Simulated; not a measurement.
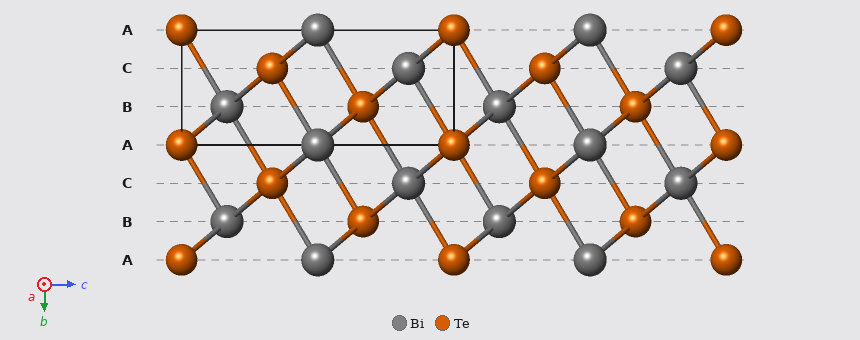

The picture looks along a close-packed row of the hexagonal mesh; c points to the right. The dashed lines mark the three columns A (0, 0), B (1/3, 2/3) and C (2/3, 1/3). The sequence starts with the first layer at or above the cell's origin.

The compound is BiTe, taken as the input geometry of an electronic-structure calculation (not necessarily at equilibrium).

Give the sequence of layers in one repeat, with element and column.

Te(A) – Bi(B) – Te(C) – Bi(A) – Te(B) – Bi(C) (six layers in 9.95 Å).

How are the Te layers alone stacked?

Te layers alone: ACB, the cubic close-packed type.

Which positions between or in the Te layers do the other atoms fill?

Bi: three octahedral sites (per hexagonal cell).

Timing: a run of the PBE single point behind this (2 atoms in its input) took 18 s (wall time) on one thread of Arm Neoverse V1, with a peak memory of 0.46 GiB. The host was shared with other jobs. The program was a development build.
